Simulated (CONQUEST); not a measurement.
**Density-of-states run, with input and output: Ti**

The run: density-of-states run of Ti (Fm-3m, 2 atoms in the cell). Method and program: Kohn-Sham DFT of a periodic cell, PBE with D2, PseudoDojo NC PBE, no spin polarisation (CONQUEST 1.3).

The structure derives from an entry of the Crystallography Open Database. It belongs to a series of runs on one base structure; here: volume scaled by 1.04.

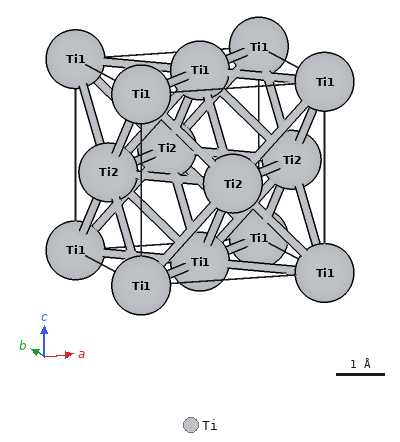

The structure as given in the input (ball-and-stick view of the cell 2 times as large as that of the calculation, set on its symmetry axes, seen at an oblique angle; atoms are numbered from 1 in the order of the input).

Input file
```
IO.Title Ti
IO.Coordinates coords.dat
IO.FractionalAtomicCoords T
IO.Iprint 2
IO.Iprint_init 1
General.NumberOfSpecies 1
General.PseudopotentialType hamann
General.DFT_D2 T
AtomMove.TypeOfRun static
AtomMove.FullStress T
Grid.GridCutoff 150
DM.SolutionMethod diagon
Diag.MPMesh T
Diag.GammaCentred T
Diag.MPMeshX 8
Diag.MPMeshY 8
Diag.MPMeshZ 6
Diag.kT 0.00367493
minE.SCTolerance 1e-6
Diag.SmearingType 1
Diag.MPOrder 1
SC.MaxIters 100
IO.AtomChargeOutput T
IO.writeDOS T
IO.write_proj_DOS T
IO.DumpChargeDensity T
IO.DumpESPot T
%block ChemicalSpeciesLabel
1 47.880 Ti
%endblock
```

Machine: 1 thread of Intel Xeon (Sapphire Rapids), 64 GiB of memory available, shared host.

Command:
```bash
Conquest, then PostProcessCQ with the Process lines added to Conquest_input
```

The program's output
```
Simulation cell dimensions:     5.4965 a0 x     5.4965 a0 x     7.7733 a0

      Atomic coordinates (a0)
         Atom         X         Y         Z  Species
            1    0.0000    0.0000    0.0000        1
            2    2.7483    2.7483    3.8866        1

         Monkhorst-Pack mesh:   8 x   8 x   6 gamma-centred
        This calculation includes non-local pseudopotentials,
         with a maximum core radius of      8.22691935

    Job title: Ti
    Job to be run: static calculation

    Ground state search:
      Support functions represented with PAO basis
      1:1 PAO to SF mapping
      Non-spin-polarised electrons
      Solving for the K matrix using diagonalisation
      Using order  1 Methfessel-Paxton smearing

    Integration grid size:     32 x   32 x   48

    Integration grid spacing:  0.172 a0 x 0.172 a0 x 0.162 a0

    Number of species:  1
    --------------------------------------------------------
    |   #  mass (au)  Charge (e)  SF Rad (a0)  NSF  Label  |
    --------------------------------------------------------
    |   1     47.880      12.000        8.417   19  Ti     |
    --------------------------------------------------------
          SCF tolerance:                 0.00000100
          SCF iterations:               100

    The functional used will be GGA PBE96

           radial cut-off to be used is taken to be max PAO cut-off radius for this species:    8.226919

           greatest ang. mom. for making density from PAOs:  2
    Minimum blocs/proc is      768. Maximum blocs/proc is      768
    set_atom_dens: In set_atomic_density, electrons :      24.000000000000
 matrix_size & matrix_size_padH =           38          38

    Screened ion int: energy:     -91.495203420030 Ha

    new_SC_potl: Starting.  Tolerance:  0.10000E-05

    PulayMixSC: Starting Pulay mixing, A_up =  0.500 A_dn =  0.500
    PulayMixSC: Spin non-polarised calculation.
          Harris-Foulkes Energy            :      -118.730340391884667 Ha
          GroundState Energy (kT --> 0)    :      -118.730376739555680 Ha
          Free Energy (E-TS)               :      -118.730394913391180 Ha
          DFT Total Energy                 :      -118.702653197571848 Ha
          Total number of electrons        :        23.999999999999247
    PulayMixSC: Pulay iteration     1 residual:              0.36901E-02
          Harris-Foulkes Energy            :      -118.718256310986661 Ha
          GroundState Energy (kT --> 0)    :      -118.718284467889049 Ha
          Free Energy (E-TS)               :      -118.718298546340250 Ha
          DFT Total Energy                 :      -118.717818059075967 Ha
          Total number of electrons        :        24.000026856427745
    PulayMixSC: Pulay iteration     2 residual:              0.96276E-03
          Harris-Foulkes Energy            :      -118.718076241780167 Ha
          GroundState Energy (kT --> 0)    :      -118.718107254496587 Ha
          Free Energy (E-TS)               :      -118.718122760854783 Ha
          DFT Total Energy                 :      -118.718091706925847 Ha
          Total number of electrons        :        24.000038652831069
    PulayMixSC: Pulay iteration     3 residual:              0.44565E-03
          Harris-Foulkes Energy            :      -118.718092638501489 Ha
          GroundState Energy (kT --> 0)    :      -118.718124026692806 Ha
          Free Energy (E-TS)               :      -118.718139720788457 Ha
          DFT Total Energy                 :      -118.718092492499977 Ha
          Total number of electrons        :        24.000054165316914
    PulayMixSC: Pulay iteration     4 residual:              0.10567E-04
          Harris-Foulkes Energy            :      -118.718092099529585 Ha
          GroundState Energy (kT --> 0)    :      -118.718123528771017 Ha
          Free Energy (E-TS)               :      -118.718139243391718 Ha
          DFT Total Energy                 :      -118.718092094707529 Ha
          Total number of electrons        :        24.000054576157204
    PulayMixSC: Pulay iteration     5 residual:              0.40133E-05
          Harris-Foulkes Energy            :      -118.718092185308137 Ha
          GroundState Energy (kT --> 0)    :      -118.718123606503141 Ha
          Free Energy (E-TS)               :      -118.718139317100636 Ha
          DFT Total Energy                 :      -118.718092185317971 Ha
          Total number of electrons        :        24.000053685707481
    PulayMixSC: Pulay iteration     6 residual:              0.22810E-06
    PulayMixSC: Reached SCF tolerance of  0.22810E-06 after      6 iterations
      | Number of electrons      =        24.000054
      |* band energy as 2Tr[K.H] =       -30.052258114443468 Ha
      |  screened ion-ion energy =       -91.495203420030407 Ha
      |  Ha correction           =         0.818812516118304 Ha
      |  XC correction           =         2.034937049338652 Ha
      | GS Energy with kT -> 0   =      -118.718123606503141 Ha
      | Free Energy as E-TS      =      -118.718139317100636 Ha
      |* Harris-Foulkes energy   =      -118.718092185308137 Ha
      |* DFT total energy        =      -118.718092185317971 Ha
      |  estimated accuracy      =         0.000000000009834 Ha
    get_E_and_F: Change in energy during last step of electronic optimisation: -0.85779E-07

    BIBLIOGRAPHY: Please consider citing the following references in the conquest.bib file

    CONQUEST:         Bowler2002pt, Miyazaki2004, Nakata2020
    Basis:            Bowler2019
    DM:               Bowler:2006xr
    Pseudopotentials: Hamann2013, Bowler2019
    XC functional:    Perdew1996
```

File coords.dat
```
    5.4965183554     0.0000000000     0.0000000000
    0.0000000000     5.4965183554     0.0000000000
    0.0000000000     0.0000000000     7.7732508038
2
  0.0000000000   0.0000000000   0.0000000000 1 T T T
  0.5000000000   0.5000000000   0.5000000000 1 T T T
```

File PostProcessCQ.log
```
CONQUEST charge density conversion and STM image simulation

D. R. Bowler (UCL) and A. Nakata (NIMS)

  Creating projected density of states (pDOS); also generating DOS

  Calculating density of states (DOS)
    Reading k-points from eigenvalues file, not setting from input file
    Fermi level:     -0.28281 Ha   (=    -7.696 eV)
  Reading bands between   -0.100E+13Ha and    0.100E+13Ha
  Bands     1 to    38 were written out by CONQUEST
  DOS lower limit set by user:     -0.88280 Ha
  DOS upper limit set by user:      0.11720 Ha
  Sigma set by user:     0.003000 Ha
  Dividing DOS into   501 bins of width     0.002048 Ha
 iDOS_low is    8.0000000048000484
  DOS between      -0.895 Ha and Ef integrates to        8.000 electrons
  DOS between      -0.895 Ha and       0.129 Ha integrates to       26.819 electrons

  Calculating projected density of states (DOS)
    Resolving in l
    Producing pDOS for all atoms in cell
  Opening block file: hilbert_make_blk.dat
  Original run on        1 processors
  Results of integrating pDOS between      -0.895 and       0.129 Ha (electrons per atom).
       Atom       Total        l=0        l=1        l=2
          1       4.000      0.306      0.751      2.943
          2       4.000      0.306      0.751      2.943
  Integrated pDOS:       8.000 electrons
```

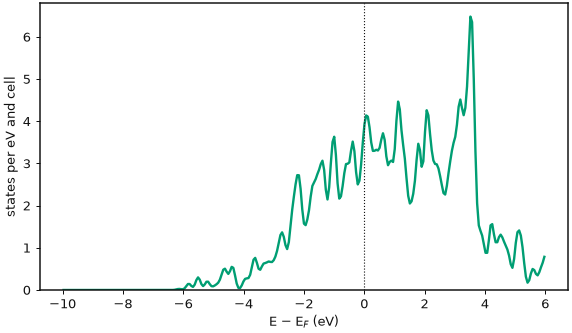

Density of states from the levels on the mesh of the run, whose fine structure reflects that mesh, with energies from the Fermi level of the run. At the top of the window the curve may fall because the computed bands end.

Key numbers

- outcome: converged
- space group (tolerance 0.01 Å): Fm-3m (225)
- electrons treated: 24
- free energy: −3230.4851 eV
- Fermi energy of the self-consistent step: −7.696 eV
- gap on the k-point mesh: none (metallic)
- wall time: 71 s
- peak memory: 0.6 GiB
